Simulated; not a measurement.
The calculation's input:

```
crystal:
  lattice:
    - [3.7930042859, 0.0, 0.0]
    - [-1.896502143, 3.3511984333, 0.0]
    - [0.0, 0.0, 6.3326220002]
  atoms:
    - { symbol: Si, position: [0.3333333333, 0.6666666667, 0.0630095] }
    - { symbol: Si, position: [0.6666666667, 0.3333333333, 0.5630095] }
    - { symbol: Si, position: [0.3333333333, 0.6666666667, 0.4369905] }
    - { symbol: Si, position: [0.6666666667, 0.3333333333, 0.9369905] }
basis:
  ecutwfc: 420
kpoints:
  mp_grid: { grid: [12, 12, 6] }
hamiltonian:
  xc: pbesol
scf:
  occupations: { method: gaussian, width: 0.03 }
output:
  forces: true
  stress: true
  eigenvalues: true
  write_density: true
  write_potential: true
  elf: true
  volumetric_format: npy
```

Launched as:

```sh
dft run input.yaml --threads 1 --pin off --max-ram 2560MiB --backend cpu --events-out ev --progress --plain --runs-dir out
```

Below, planes, directions and counts refer to the conventional cell (a = 3.79 Å, b = 6.70 Å, c = 6.33 Å, α = 90.00°, β = 90.00°, γ = 90.00°).

Space group Cmcm; a structure from a database of computed crystals, not necessarily the ambient phase; changed on purpose from its base cell (strain -0.0100 x Voigt [1, -1, 0, 0, 0, 0], atoms carried along).

Level of theory: DFT PBEsol, scalar-relativistic, plane waves, PAW.

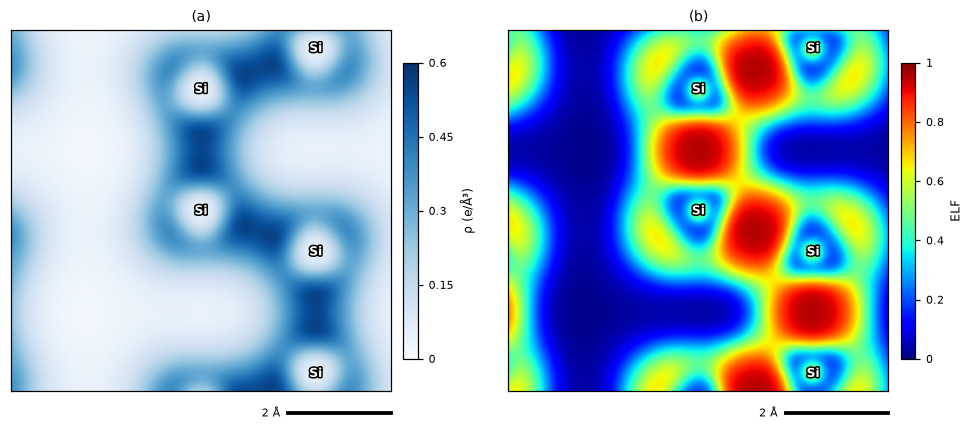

Si. (a) valence charge density (pseudo); (b) ELF on the (100) plane of the conventional cell.

The density is the valence pseudo-density of a PAW calculation; it isn't the true density close to the nuclei.

What do the fields say about this system?

The section cuts through Si sites. Si–Si (2.37 Å): ρ is about 0.55 e/Å³ halfway; the ELF peaks at about 0.95 between the atoms: localised, covalent bonding. Between the atoms the lowest density in this plane is 0.02 e/Å³.

Run time: the PBEsol single point behind this (4 atoms in its input) took 12 s on one thread of AMD EPYC 7R43 (Zen 3), with a peak memory of 0.48 GiB. The host was shared, and the program was a development build.
